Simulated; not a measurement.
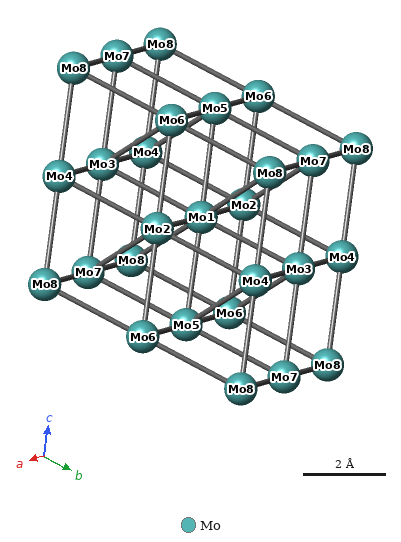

**Figure 1.** The structure (ball-and-stick view of the cell of the calculation, seen slightly off an axis; atoms are numbered from 1 in the order of the input). An atom can appear more than once, as a periodic image. Near neighbours in the periodic cell (some may lie outside the picture): Mo has 8 Mo at 2.70 to 2.74 Å.

Mo: single-point calculation

System: Mo (8 atoms in the cell).
Method: DFT, PBEsol, plane waves, PAW, spin-polarised.

The structure derives from an entry of the Crystallography Open Database. Some settings of this run were made unusual or wrong on purpose. Figures and captions count atoms from 1; the log counts them from 0 in places.

Input
```yaml
crystal:
  lattice:
    - [-3.142, -3.142, 3.142]
    - [-3.142, 3.142, -3.142]
    - [3.142, -3.142, -3.142]
  atoms:
    - { symbol: Mo, position: [0.5063653724, 0.5063653724, 0.5] }
    - { symbol: Mo, position: [0.0, 0.5, 0.5] }
    - { symbol: Mo, position: [0.5, 0.0, 0.5] }
    - { symbol: Mo, position: [0.0, 0.0, 0.5] }
    - { symbol: Mo, position: [0.5, 0.5, 0.0] }
    - { symbol: Mo, position: [0.0, 0.5, 0.0] }
    - { symbol: Mo, position: [0.5, 0.0, 0.0] }
    - { symbol: Mo, position: [0.0, 0.0, 0.0] }
basis:
  ecutwfc: 420
kpoints:
  mp_grid: { grid: [12, 12, 12] }
hamiltonian:
  xc: pbesol
scf:
  occupations: { method: gaussian, width: 0.15 }
  max_iter: 100
output:
  forces: true
  eigenvalues: true
  stress: true
magnetization:
  spin_polarized: true
  initial_magnetization: 15
```

Machine: 2 threads of AMD EPYC (Zen 5), 32 GiB of memory available, shared host.

Launch command:
```bash
dft run input.yaml --threads 2 --pin off --max-ram 5120MiB --backend cpu --events-out ev --progress --plain --runs-dir out
```

Output
```
Engine: dft, x86_64-unknown-linux-gnu
Pseudopotentials: kind: paw
Pseudopotential: Mo, paw, valence charge 14, recommended cutoff 420 eV (normal), Mo.paw
Functional definition: PBEsol
  exchange = pbesol_x
  correlation = pbesol_c
Crystal: 8 atoms, lattice volume = 124.073 Å³
Basis set: ecut = 420 eV, 2491 PW (Γ), exchange–correlation on 80×80×80 points (8 copies of the dense FFT grid, shifted against one another)
Bands: 77, of which v1, the nominal top of the filled ones, is band 56 counted from 1 (55 counted from 0)
Symmetry: 8 space group operations
Space group: I4mm (ITA 107), of the structure as read, at distance tolerance 5.0e-5 Å
Magnetic group: BNS 107.227 (UNI 887), of the structure as read, at distance tolerance 5.0e-5 Å
k-points: 163 of 1728 (time reversal used)
Non-local potential: Mo, projectors of the file, l = 0: 3, l = 1: 2, l = 2: 2, l = 3: 1
PAW form: soft (Blöchl's): semilocal exchange-correlation on the pseudo side does not see the compensation charge
PAW frozen core: Mo, regenerated for the run's functional, and the local potential with it (the file was generated under x = pbe(κ = 0.804, μ = 0.2195149727645171), c = pbe(β = 0.06672455060314922))
PAW one-centre angular grid: Mo, 590 points (default); XC on 64 Gauss nodes
Initial density: superposition of atomic densities (chi_scale 0.1, normalization cell)
Starting moments: Σ|m| = 15 μB on 8 of 8 sites
Initial wavefunctions: pseudopotential atomic-orbital guess
Functional: x = pbesol(κ = 0.804, μ = 0.12345679012345678), c = pbesol(β = 0.046)
SCF iter   1: F=—  HF=-39173.489327 eV  |F-HF|=—  |Δ(HF+E_count)|=         —  Δρ=4.98e-2 (↑4.98e-2 ↓3.63e-2)  dr2=9.34e0  dr2_m=7.14e-2  M=15.000 μB ∫|m|=15.000 μB  β_m=0.30  ethr=3.10e-3  ⟨swp⟩=5.0  Hψ=90443  notcnv=0
Mixer restart at iter 1: flushing history
preconditioner: auto → Kerker (q_TF=auto, 2.682 Å⁻¹)  [metal: Δε(μ)=0.001 eV  Ē_g=5.772 eV  σ=0.150 eV  W_gap=0.00  n_scr=42 (ndim 8)  ℏωp=23.1 eV  f_vac=0.000  D(μ)=9.96/eV (n_scr^D=134)]
spin=Collinear: Kerker preconditioning applied to the charge; magnetization (m = ρ↑ − ρ↓) channel mixes plain (no charge-response kernel on spin).
SCF iter   2: F=—  HF=-39184.688476 eV  |F-HF|=—  |Δ(HF+E_count)|=         —  Δρ=1.02e-1 (↑1.02e-1 ↓5.86e-2)  dr2=8.45e0  dr2_m=5.82e0  M=1.158 μB ∫|m|=1.158 μB  β_m=0.30  ethr=3.10e-3  ⟨swp⟩=2.6  Hψ=38742  notcnv=0  defer=2288
Mixer restart at iter 2: flushing history
SCF iter   3: F=—  HF=-39182.036957 eV  |F-HF|=—  |Δ(HF+E_count)|=    2.65e0  Δρ=7.30e-2 (↑7.30e-2 ↓4.29e-2)  dr2=4.46e0  dr2_m=2.98e0  M=0.853 μB ∫|m|=0.853 μB  β_m=0.65  ethr=3.10e-3  ⟨swp⟩=2.5  Hψ=34833  notcnv=0  defer=2288
SCF iter   4: F=—  HF=-39179.768811 eV  |F-HF|=—  |Δ(HF+E_count)|=    2.27e0  Δρ=3.95e-3 (↑3.95e-3 ↓3.44e-3)  dr2=2.45e-2  dr2_m=7.30e-4  M=0.032 μB ∫|m|=0.038 μB  β_m=0.82  ethr=3.10e-3  ⟨swp⟩=2.4  Hψ=45407  notcnv=0  defer=2289
SCF iter   5: F=—  HF=-39179.762479 eV  |F-HF|=—  |Δ(HF+E_count)|=   6.33e-3  Δρ=5.47e-4 (↑4.72e-4 ↓5.47e-4)  dr2=6.02e-4  dr2_m=3.34e-5  M=0.005 μB ∫|m|=0.008 μB  β_m=0.88  ethr=2.19e-5  ⟨swp⟩=2.6  Hψ=46711  notcnv=0  defer=2053
SCF iter   6: F=—  HF=-39179.762797 eV  |F-HF|=—  |Δ(HF+E_count)|=   3.18e-4  Δρ=1.08e-4 (↑1.02e-4 ↓1.08e-4)  dr2=1.63e-5  dr2_m=2.53e-6  M=0.000 μB ∫|m|=0.002 μB  β_m=0.94  ethr=5.38e-7  ⟨swp⟩=1.7  Hψ=29387  notcnv=0  defer=2053
SCF iter   7: F=—  HF=-39179.762820 eV  |F-HF|=—  |Δ(HF+E_count)|=   2.22e-5  Δρ=1.35e-5 (↑1.35e-5 ↓1.26e-5)  dr2=3.53e-7  dr2_m=1.29e-8  M=0.000 μB ∫|m|=0.000 μB  β_m=0.97  ethr=1.45e-8  ⟨swp⟩=3.0  Hψ=45078  notcnv=0  defer=2053
SCF iter   8: F=—  HF=-39179.762819 eV  |F-HF|=—  |Δ(HF+E_count)|=   5.94e-8  Δρ=2.01e-6 (↑1.91e-6 ↓2.01e-6)  dr2=1.78e-8  dr2_m=2.33e-11  M=-0.000 μB ∫|m|=0.000 μB  β_m=0.95  ethr=3.16e-10  ⟨swp⟩=2.0  Hψ=41630  notcnv=0  defer=2053
SCF iter   9: F=-39179.762819 eV  HF=-39179.762819 eV  |F-HF|=1.45e-8  |Δ(HF+E_count)|=  1.46e-10  Δρ=1.13e-6 (↑1.12e-6 ↓1.13e-6)  dr2=1.57e-8  dr2_m=3.60e-12  M=0.000 μB ∫|m|=0.000 μB  ethr=1.59e-11  ⟨swp⟩=6.7  Hψ=92061  notcnv=0
SCF 1 converged in 9 iterations: F = -39179.762819 eV  dr2 = 1.57e-8
  greatest PAW one-centre occupation: 0.999 electrons in one spin orbital (limit 2), on the Mo atom at site 0 (counted from 0), in its partial waves of l = 0
WARN: the starting moments were not kept: the SCF closed with an absolute magnetisation of 4.1e-6 μB, where they sum to 15 μB in size (8 sites). That is at most 0.1 of that sum. Measured as dr2_m measures the in/out step, that magnetisation stands 4.6e-13 eV from none, at or under the dr2_threshold of 1.0e-7 eV: it is no larger than a step whose dr2_m would equal this threshold. The system may hold no moment; this SCF shows only that its start led to no more than that. To try another start: raise the starting moments (crystal.atoms[].spin, magnetization.per_species, magnetization.initial_magnetization, or on a non-collinear deck that types none of these the spinor_matrix: blocks that start its atoms; where the total moment is fixed, keep their sum and leave initial_magnetization as it is; typed ones take the place of any that the run laid by itself, positive ones on a crystal's lanthanoids without a Hubbard term where scf.initial_density.shell_occupations: [] is typed) or, if the notice of its spin-set hold's release reads "site moments contracting" or "site moments show no strong build", lengthen the hold (scf.mixing.spin_hold: { on: { confirm: 4 } }). Each may lead to a state that holds a moment. A second SCF, from the converged charge density, with the starting moments and any scf.initial_density.shell_occupations laid on it anew, would have followed, and was not run: the deck does not ask for one (magnetization.retry_lost_moments is false, the default). To let it run, set magnetization.retry_lost_moments: true and run the deck again, where that key's refused combinations let it; where memory then withholds it, that run's warning says so.
SCF converged after 9 iterations
Magnetization: 0.0000 μB (56.0000 up, 56.0000 down)
Absolute magnetization: 0.0000 μB (∫|ρ↑−ρ↓|, with the PAW one-centre terms)
Spin contamination: 0.0000 ħ² per cell (⟨S²⟩ above its minimum at these occupations)
Per-site moments (μB) at R_I (Å): [(2.4116261044830224e-8, 1.1129891359014037), (2.155303648655354e-7, 1.1129891359014037), (2.155303645346938e-7, 1.1129891359014037), (1.3124432990943054e-7, 1.1224338752099163), (2.1553036483607022e-7, 1.1129891359014037), (9.002629421361513e-8, 1.1224338752099163), (9.002629389104885e-8, 1.1224338752099163), (2.1553036466557157e-7, 1.1129891359014037)]
Free energy (F): -39179.762819 eV
Harris-Foulkes:  -39179.762819 eV  (|F-HF|=1.45e-8)
Internal energy: -39179.703388 eV  (E = F + TS)
E sigma→0 (E₀):  -39179.733104 eV
Entropy (-TS):   -0.059432 eV (-7.429 meV/atom)
Fermi energy:    21.197588 eV
--- Per-component energies (eV) ---
  E_band       = -429.770505
  E_kinetic    = 3528.597507
  E_local      = -6235.657416  (includes V_loc(G=0)·N_el)
  E_nonlocal   = 1155.804445
  E_hartree    = 2055.676189
  E_xc         = -1460.217867
  E_vxc        = -1829.073393  (∫ρ·V_xc dr)
  E_paw        = -25150.214242  (= ΣΔE_a)
  E_vpaw       = -1160.792400  (= ΣTr[D̂ρ^β])
  E_aug_tail   = 0.000289  (compensation charges beyond the density's cutoff)
  E_ewald      = -13075.366688
  E_core_change = 1.674395  (= ΣΔE_core)
  E_smearing   = -0.059432  (= −TS)
  E_closure    = 0.000000  (closes the sum)
  Σ components = -39179.762819   (vs F -39179.762819, Δ=0.00e0)
--- Forces (eV/Å), atoms counted from 1 ---
  atom   1  Mo     0.49680634     0.00000000     0.00000000
  atom   2  Mo    -0.04413459    -0.05577409     0.05577409
  atom   3  Mo    -0.04413459     0.05577409    -0.05577409
  atom   4  Mo    -0.25324891    -0.00000000     0.00000000
  atom   5  Mo    -0.04413459     0.05577409     0.05577409
  atom   6  Mo    -0.03351007    -0.00000000     0.00000000
  atom   7  Mo    -0.03351007    -0.00000000     0.00000000
  atom   8  Mo    -0.04413459    -0.05577409    -0.05577409
  max |Σ_I F_I| component: 1.05e-6 eV/Å
--- Stress (GPa, compression-positive) ---
       -3.118982       0.000000       0.000000
        0.000000      -3.187433       0.000000
        0.000000       0.000000      -3.187433
  P = ⅓ Tr σ = -3.1646 GPa (-31.646 kbar)
--- Band table (eV; the first three rows and the last of 326) ---
  k-point 0 ↑: bands = ["-40.0355", "-39.7609", "-39.7604", "-39.7600", "-39.7600", "-39.7600", "-39.7595", "-39.5674", "-14.7433", "-14.7433", "-14.7432", "-14.7430", "-14.7424", "-14.7424", "-14.2913", "-14.2913", "-14.2903", "-13.7558", "-13.7558", "-13.7557", "-13.7554", "-13.7554", "-13.7554", "-13.3095", "-13.3090", "-13.3090", "-13.3088", "-13.3081", "-13.3081", "-13.2964", "-13.2960", "-13.2960", "13.8658", "15.6395", "15.6416", "15.7716", "15.7718", "15.7718", "15.7724", "15.7731", "15.7731", "17.7157", "17.7157", "17.7171", "17.7172", "17.7198", "17.7198", "19.7801", "19.7831", "19.7831", "22.7677", "22.7795", "22.7795", "22.7838", "22.7930", "22.7930", "22.8204", "22.8282", "22.8580", "22.8602", "22.8733", "22.8760", "22.8760", "22.8798", "23.4960", "23.4961", "23.4963", "23.4963", "23.4964", "23.4974", "25.2114", "25.2114", "25.2144", "25.9889", "25.9889", "25.9916", "25.9919"]
  k-point 1 ↑: bands = ["-40.0309", "-39.7651", "-39.7612", "-39.7609", "-39.7600", "-39.7585", "-39.7567", "-39.5707", "-14.7358", "-14.7309", "-14.7296", "-14.7288", "-14.7278", "-14.7201", "-14.2993", "-14.2816", "-14.2756", "-13.7663", "-13.7637", "-13.7617", "-13.7605", "-13.7570", "-13.7478", "-13.3263", "-13.3224", "-13.3204", "-13.3198", "-13.3190", "-13.3177", "-13.3082", "-13.3045", "-13.2962", "13.9441", "15.6892", "15.7017", "15.8020", "15.8284", "15.8320", "15.8338", "15.8363", "15.8387", "17.7362", "17.7407", "17.7422", "17.7463", "17.7483", "17.7984", "19.7384", "19.7735", "19.8565", "22.0651", "22.3374", "22.3669", "22.3727", "22.3998", "22.4581", "22.7177", "22.7506", "22.8255", "22.8549", "22.8553", "22.8656", "22.8668", "22.9665", "23.4709", "23.7022", "23.7055", "23.7191", "23.7225", "24.2392", "24.9006", "24.9716", "25.2236", "25.8113", "25.9738", "26.0776", "26.0890"]
  k-point 2 ↑: bands = ["-40.0174", "-39.7792", "-39.7627", "-39.7610", "-39.7601", "-39.7571", "-39.7473", "-39.5805", "-14.7140", "-14.6932", "-14.6911", "-14.6895", "-14.6878", "-14.6523", "-14.3227", "-14.2560", "-14.2291", "-13.7940", "-13.7856", "-13.7791", "-13.7772", "-13.7694", "-13.7257", "-13.3997", "-13.3778", "-13.3489", "-13.3479", "-13.3466", "-13.3451", "-13.3282", "-13.3075", "-13.2967", "14.1729", "15.8277", "15.8847", "15.8872", "16.0029", "16.0081", "16.0106", "16.0175", "16.0234", "17.8014", "17.8110", "17.8125", "17.8219", "17.8329", "18.0321", "19.6101", "19.7474", "20.0748", "21.1072", "21.6339", "21.6558", "21.6750", "21.6953", "21.8725", "22.3512", "22.5765", "22.7926", "22.7955", "22.8001", "22.8024", "22.8301", "22.9360", "23.4012", "23.8661", "23.8799", "23.8815", "23.8934", "24.1474", "24.3459", "25.2422", "25.2604", "25.3230", "25.9326", "26.3503", "26.3751"]
  k-point 162 ↓: bands = ["-39.7929", "-39.7839", "-39.7832", "-39.7830", "-39.7830", "-39.7735", "-39.7383", "-39.7378", "-14.0945", "-14.0810", "-14.0810", "-14.0733", "-14.0730", "-14.0612", "-14.0440", "-14.0440", "-14.0303", "-14.0245", "-14.0136", "-14.0136", "-13.8074", "-13.8074", "-13.7863", "-13.7857", "-13.7857", "-13.7855", "-13.7852", "-13.7852", "-13.7852", "-13.7821", "-13.7591", "-13.7591", "17.3726", "17.3733", "17.3748", "17.3753", "17.3753", "17.3790", "18.3746", "18.4058", "18.4058", "18.4300", "18.4339", "18.4944", "18.5105", "18.5105", "18.5157", "18.5167", "18.5452", "18.5452", "20.4750", "20.4750", "20.5269", "20.5345", "20.5345", "20.5350", "20.5354", "20.5363", "20.5363", "20.5367", "20.5991", "20.5991", "21.9614", "22.0484", "22.0485", "22.0514", "22.0514", "22.1459", "23.6231", "23.6232", "23.6234", "23.6239", "24.5612", "24.6165", "24.6172", "24.6173", "24.6173"]
```

Outcome

- outcome: converged
- space group (tolerance 0.01 Å): I4mm (107)
- electrons treated: 112
- free energy: −39179.7628 eV
- Fermi energy: 21.198 eV
- gap on the k-point mesh: none (metallic)
- net moment of the cell: 0.00 μB
- integrated absolute moment: 0.00 μB
- pressure: −3.16 GPa
- largest force (length of the vector): 0.497 eV/Å
- wall time: 47 s (CPU time 91 s)
- peak memory: 2.1 GiB

This input holds a deliberate fault: a spin that needn't suit the system (`magnetization`). It hardly changed the energy here: the run converged to that of the sound run within 1 meV per atom. Warnings of the run: starting moments were lost or changed.
